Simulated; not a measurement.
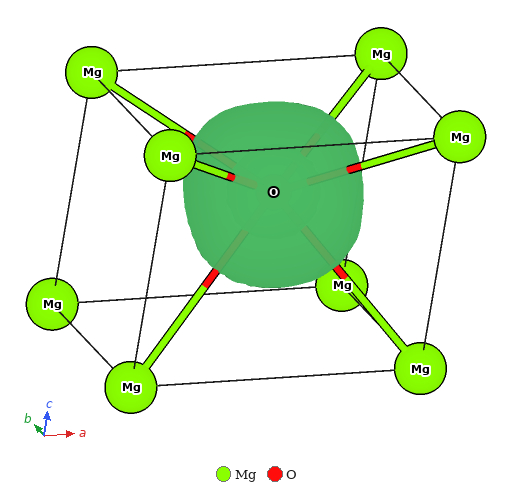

Figure. MgO. Isosurface of the electron localisation function at 0.75 (green), seen slightly off an axis. Only the valence region is drawn (cores and ρ < 0.01 e/Å³ removed). Sticks mark near contacts.

Space group P1; a structure from a database of computed crystals, not necessarily the ambient phase; changed on purpose from its base cell (one atom moved).

These are results of an electronic-structure code, DFT PBE, scalar-relativistic, plane waves, PAW, not measurements.

Core electrons are frozen (PAW), and the valence fields are smoothed inside the atomic spheres.

```cif
data_structure
_symmetry_space_group_name_H-M 'P 1'
_symmetry_Int_Tables_number 1
_cell_length_a 2.6797
_cell_length_b 2.9380
_cell_length_c 2.9380
_cell_angle_alpha 120.000
_cell_angle_beta 90.000
_cell_angle_gamma 90.000
_cell_volume 20.03
loop_
_atom_site_label
_atom_site_type_symbol
_atom_site_fract_x
_atom_site_fract_y
_atom_site_fract_z
_atom_site_occupancy
Mg1 Mg 0.00000 0.00000 0.00000 1
O1 O 0.49222 0.33636 0.68150 1
```

What do the ELF domains correspond to?

Answer. The surface consists of one region wrapped around O (its valence shell), counted in one cell of 2 atoms. Any copies at cell faces, edges or corners count once.

Values along some short contacts:
Mg–O (2.13 Å): the ELF peaks at about 0.85 in the valence shell of O, 0.6 Å from its nucleus, and is about 0.35 at the midpoint; an ionic contact with no shared pair. Mg–O (2.17 Å): the ELF peaks at about 0.85 in the valence shell of O, 0.6 Å from its nucleus, and is about 0.35 at the midpoint; a largely ionic contact.

The PBE single point behind this (2 atoms in its input) needed 46 s (wall time) on one thread (processor not recorded). Launch command: `dft run input.yaml --threads 1 --pin off --max-ram 1331MiB --backend cpu --events-out ev --progress --plain --runs-dir out`. The program was a development build.
